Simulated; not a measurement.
**Single-point calculation of Si25C24 (part 2 of 2)**

The same run, continued: Si25C24 (defect cell, 49 atoms in the cell); DFT PBE, scalar-relativistic, plane waves, PAW, spin-polarised; cutoff 420 eV, 2×2×2 k-mesh, Gaussian smearing of 0.05 eV, collinear spins. The structure derives from an entry of the Crystallography Open Database.

**What the program printed, continued**
```
--- Forces (eV/Å), atoms counted from 1 ---
  atom   1  Si    -0.00030552     0.00005294    -0.00322259
  atom   2  Si    -0.00154184    -0.00039469     0.00202636
  atom   3  Si     0.00070451     0.00025609     0.00040074
  atom   4  Si     0.00027040    -0.00031418    -0.00152518
  atom   5  Si    -0.00352476     0.01052599    -0.00110571
  atom   6  Si     0.00077763     0.00079658     0.00075584
  atom   7  Si    -0.00536423    -0.00278012     0.00009457
  atom   8  Si     0.00809409    -0.00870297    -0.00040714
  atom   9  Si     0.00275288     0.00073675    -0.00380926
  atom  10  Si     0.00091231    -0.00393097     0.00683848
  atom  11  Si     0.00104795    -0.00175110     0.01021158
  atom  12  Si     0.01534367     0.00729448     0.00268706
  atom  13  Si    -0.00030942    -0.00391568    -0.00721982
  atom  14  Si     0.00096306     0.00449817    -0.00933559
  atom  15  Si     0.00762565     0.00135515    -0.00808802
  atom  16  Si    -0.00666613     0.00109297    -0.00989360
  atom  17  Si    -0.00147183    -0.00341707     0.00188189
  atom  18  Si     0.00356074    -0.00075085    -0.00535513
  atom  19  Si    -0.00614314    -0.00014214     0.00724134
  atom  20  Si    -0.00006414     0.00052597     0.00087067
  atom  21  Si     0.00123842     0.00128806     0.00260080
  atom  22  Si    -0.00069134    -0.00688629    -0.00881345
  atom  23  Si    -0.00705299     0.00198800    -0.00710695
  atom  24  Si     0.00704848     0.00275496    -0.00657418
  atom  25  C     -0.00146566    -0.00031407    -0.00638342
  atom  26  C     -0.00446066    -0.00595898     0.00011543
  atom  27  C     -0.00963143     0.00165492     0.00089803
  atom  28  C      0.01117612     0.00836066     0.00076009
  atom  29  C     -0.00051952    -0.00440573     0.00464978
  atom  30  C      0.00054784     0.00092969     0.00276412
  atom  31  C      0.00305859     0.00152517     0.00727444
  atom  32  C     -0.00470088     0.00225282     0.00446059
  atom  33  C     -0.00100161     0.00009432     0.00713668
  atom  34  C      0.00048775     0.00040488     0.00893690
  atom  35  C     -0.00051822    -0.00064145     0.00537412
  atom  36  C      0.00001287    -0.00063989     0.00384479
  atom  37  C      0.00564789    -0.00176599    -0.00123065
  atom  38  C     -0.00546885     0.00029973    -0.00559519
  atom  39  C      0.00132848    -0.00133312    -0.00222546
  atom  40  C     -0.00255946     0.00593961    -0.00001779
  atom  41  C     -0.00118853    -0.00190791    -0.00385011
  atom  42  C     -0.00142420    -0.00212709    -0.00315694
  atom  43  C     -0.00192685    -0.00007784    -0.00297399
  atom  44  C     -0.00026369    -0.00006538    -0.00317393
  atom  45  C      0.00212129     0.00025135     0.01002210
  atom  46  C     -0.00363775     0.00797837     0.00302250
  atom  47  C      0.00707115    -0.00653130     0.00286551
  atom  48  C     -0.00608250    -0.00183147     0.00162223
  atom  49  Si    -0.00380651    -0.00227089     0.00171793
  max |Σ_I F_I| component: 1.04e-5 eV/Å
--- Band table (eV; the first three rows and the last of 16) ---
  k-point 0 ↑: bands = ["-6.4090", "-5.2500", "-5.1534", "-3.9531", "-3.6387", "-2.9589", "-2.9545", "-2.7573", "-2.1853", "-2.0628", "-2.0565", "-2.0262", "-1.9063", "-1.8204", "-1.7352", "-1.6574", "-1.6437", "-1.5556", "-1.1425", "-1.1118", "-1.0168", "-0.6926", "-0.6869", "-0.6701", "0.2054", "1.0119", "1.0181", "1.0769", "1.2571", "1.3852", "1.5455", "1.7669", "2.0262", "2.1062", "2.2293", "2.3033", "2.3636", "2.4056", "2.4718", "2.8376", "2.9227", "2.9238", "3.1458", "3.3661", "3.5433", "4.7141", "4.9191", "5.2433", "5.3282", "5.7507", "5.7730", "5.8243", "5.8843", "5.9257", "6.0699", "6.2079", "6.3798", "6.5229", "6.5314", "6.7330", "6.7988", "6.8067", "6.9507", "6.9602", "7.1411", "7.1683", "7.3585", "7.3988", "7.4390", "7.4724", "7.5692", "7.7597", "7.9063", "7.9511", "8.0319", "8.0857", "8.1336", "8.2039", "8.2363", "8.3237", "8.3389", "8.3621", "8.7341", "8.7491", "8.8125", "8.8285", "8.8389", "8.9476", "8.9571", "9.2503", "9.2582", "9.5361", "9.5435", "9.7781", "9.9624", "9.9692", "10.1515", "11.2557", "11.2958", "11.3515", "11.7905", "11.8107", "12.3648", "12.7462", "12.7887", "12.8764", "13.2453", "13.4759", "13.7963", "14.2247", "14.2387", "14.3050", "14.3894", "14.4731", "14.5143", "14.6623"]
  k-point 1 ↑: bands = ["-6.4059", "-5.4178", "-4.7268", "-4.5216", "-3.1305", "-2.9588", "-2.9547", "-2.7395", "-2.4343", "-2.0712", "-2.0627", "-2.0459", "-1.8836", "-1.8335", "-1.7967", "-1.6716", "-1.6011", "-1.5039", "-1.1310", "-1.1281", "-1.0711", "-0.7023", "-0.6932", "-0.6344", "0.2551", "1.0150", "1.0242", "1.2160", "1.4629", "1.6059", "1.6879", "1.7236", "1.8573", "2.0312", "2.0324", "2.0538", "2.1866", "2.3334", "2.4249", "2.8051", "2.8753", "2.9263", "3.1384", "3.1699", "4.6649", "4.7812", "5.0698", "5.1403", "5.3608", "5.3912", "5.4738", "5.7615", "5.7894", "5.8559", "6.0103", "6.2862", "6.5147", "6.5278", "6.5505", "6.6928", "6.7667", "6.8339", "6.9066", "6.9380", "6.9678", "7.0032", "7.2835", "7.4685", "7.5480", "7.5834", "7.6482", "7.8484", "7.9183", "8.0452", "8.0594", "8.0861", "8.0973", "8.1700", "8.2896", "8.3389", "8.3392", "8.6964", "8.7509", "8.7839", "8.7986", "8.8062", "8.8224", "9.0309", "9.0380", "9.1696", "9.1774", "9.2520", "9.5732", "9.5802", "9.9538", "9.9605", "10.1978", "11.2800", "11.3149", "11.3479", "11.7991", "11.8244", "12.4070", "12.7263", "12.7638", "12.9277", "13.3535", "13.6112", "13.6803", "13.9936", "14.2437", "14.3223", "14.3427", "14.4434", "14.5169", "14.7315"]
  k-point 2 ↑: bands = ["-5.7596", "-4.9077", "-4.2394", "-4.1058", "-4.0987", "-4.0880", "-3.2628", "-3.2224", "-2.8373", "-2.7948", "-2.6268", "-2.5870", "-2.4276", "-2.4057", "-1.8858", "-1.8795", "-1.7282", "-1.7184", "-1.2783", "-1.2352", "-0.9146", "-0.8622", "-0.4010", "-0.3927", "1.2287", "1.7135", "2.0687", "2.1284", "2.4258", "2.5357", "2.5743", "2.7563", "2.7926", "2.8016", "3.1611", "3.3954", "3.4152", "3.6447", "3.6561", "3.6821", "3.7362", "3.8643", "3.9188", "4.2051", "4.5717", "4.7255", "4.7539", "4.8415", "4.9520", "4.9577", "5.1193", "5.1622", "5.1786", "5.2035", "5.2407", "5.3134", "5.6293", "5.6952", "5.7732", "5.8894", "5.9084", "6.0337", "6.0362", "6.0514", "6.1200", "6.2029", "6.3550", "6.4314", "6.7355", "6.7889", "6.8237", "7.0695", "7.3333", "7.3504", "7.4319", "7.5341", "7.6916", "7.7196", "7.7341", "7.7397", "7.7526", "7.7919", "8.0347", "8.1181", "8.1240", "8.2190", "8.2852", "8.2900", "8.4243", "8.5016", "8.7360", "8.7433", "9.1650", "9.1752", "9.3884", "9.3965", "10.9879", "12.5192", "12.9071", "12.9832", "13.0822", "13.3841", "13.5966", "13.6191", "13.9523", "14.0325", "14.0466", "14.1444", "14.3333", "14.3451", "14.4703", "14.4913", "14.9744", "15.1566", "15.2037", "15.4075"]
  k-point 7 ↓: bands = ["-5.7503", "-4.8888", "-4.3170", "-4.2558", "-3.9094", "-3.8248", "-3.3806", "-3.2180", "-3.1304", "-2.9389", "-2.3844", "-2.3780", "-2.3086", "-2.2682", "-2.0611", "-2.0157", "-1.5718", "-1.5103", "-1.3628", "-1.3526", "-0.9927", "-0.9372", "-0.3815", "-0.3570", "1.2633", "1.8181", "2.1346", "2.2377", "2.4452", "2.5332", "2.6074", "2.7704", "2.8276", "2.9058", "3.1081", "3.2080", "3.3159", "3.3431", "3.4817", "3.7484", "3.8524", "4.0938", "4.1023", "4.2369", "4.5500", "4.6759", "4.7170", "4.7472", "4.9844", "5.0232", "5.0950", "5.1690", "5.2688", "5.3227", "5.4839", "5.5221", "5.5832", "5.6028", "5.7236", "5.7671", "5.9102", "5.9308", "6.0513", "6.1679", "6.3671", "6.4324", "6.4596", "6.5312", "6.7482", "6.7803", "6.8082", "7.0417", "7.0977", "7.1692", "7.3807", "7.4322", "7.5143", "7.5213", "7.6289", "7.6450", "7.8574", "7.9378", "8.0998", "8.1746", "8.2816", "8.3238", "8.3557", "8.3906", "8.4247", "8.4707", "8.8026", "8.8441", "9.0869", "9.1072", "9.3669", "9.3729", "11.0076", "12.5255", "12.9176", "12.9971", "13.1369", "13.4824", "13.7512", "13.7721", "14.0253", "14.1064", "14.1373", "14.2037", "14.3148", "14.3325", "14.4525", "14.5100", "14.9141", "15.2059", "15.3008", "15.3626"]
--- Löwdin populations: 49 sites ---
  site symbol       q [e]    m [muB]
     0     Si      2.9379     0.0004
     1     Si      2.9348     0.0009
     2     Si      2.9381     0.0008
     3     Si      2.9381     0.0008
     4     Si      2.9392     0.0298
     5     Si      2.9350     0.0271
     6     Si      2.9391     0.0298
     7     Si      2.9392     0.0298
     8     Si      2.9085     0.0300
     9     Si      2.9571     0.0393
    10     Si      2.9570     0.0392
    11     Si      2.9574     0.0391
    12     Si      2.9306    -0.0000
    13     Si      2.9312     0.0000
    14     Si      2.9316     0.0002
    15     Si      2.9316     0.0002
    16     Si      2.9509     0.0048
    17     Si      2.9860    -0.0004
    18     Si      2.9513     0.0052
    19     Si      2.9511     0.0052
    20     Si      2.9177     0.0086
    21     Si      2.9161     0.0086
    22     Si      2.9159     0.0088
    23     Si      2.9159     0.0088
    24      C      5.0072    -0.0018
    25      C      4.9325     0.0049
    26      C      4.9327     0.0050
    27      C      4.9329     0.0049
    28      C      5.0075     0.0048
    29      C      5.0053    -0.0011
    30      C      5.0074     0.0048
    31      C      5.0075     0.0048
    32      C      5.0014    -0.0002
    33      C      4.9944     0.0010
    34      C      5.0011     0.0009
    35      C      5.0011     0.0009
    36      C      4.9812     0.0145
    37      C      5.0184    -0.0086
    38      C      4.9810     0.0147
    39      C      4.9811     0.0147
    40      C      5.0060     0.0021
    41      C      4.9943    -0.0000
    42      C      5.0059     0.0022
    43      C      5.0060     0.0022
    44      C      4.9872    -0.0079
    45      C      4.9955     0.0118
    46      C      4.9956     0.0114
    47      C      4.9955     0.0113
    48     Si      3.3119    -0.0007
  spilling = 0.012235 (of n_electrons = 196.000000)
--- Band densities, each state counted as filled ---
  window                                       electrons  max residual (eV)  cut levels
  e_range: [-0.25, 0.25]             0.500000 + 0.500000             1.2e-5           0
  e_range: [-1.2, 0]                 2.000000 + 1.500000             2.0e-6           0
  e_range: [0, 1.2]                  3.375000 + 3.750000             1.2e-4           0
```

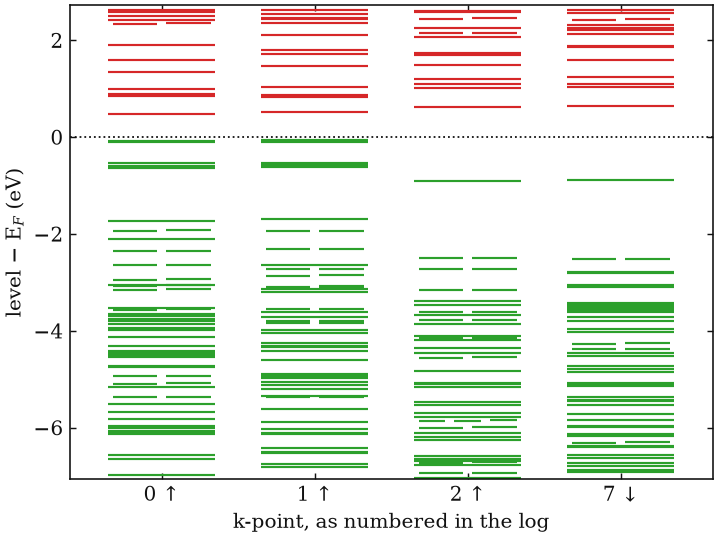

Kohn–Sham levels near the Fermi level (dotted) at the few k-points that the log prints; levels within 0.02 eV of each other stand side by side. The system is metallic on the full mesh.

**Summary**

| quantity | value |
| --- | --- |
| outcome | converged |
| electrons treated | 196 |
| free energy | −21917.4535 eV |
| Fermi energy | 11.890 eV |
| gap on the k-point mesh | none (metallic) |
| net moment of the cell | 0.49 μB |
| integrated absolute moment | 0.54 μB |
| largest force (length of the vector) | 0.017 eV/Å |
| wall time | 45 s (CPU time 3 min) |
| peak memory | 2.2 GiB |

**Remarks**

Notes on the run: no lower state was ruled out. The k-point mesh may be coarse for a cell of this size, so the results may not be converged.

Hardware: 4 threads of Arm Neoverse V1. The host was shared, and the program was a development build.
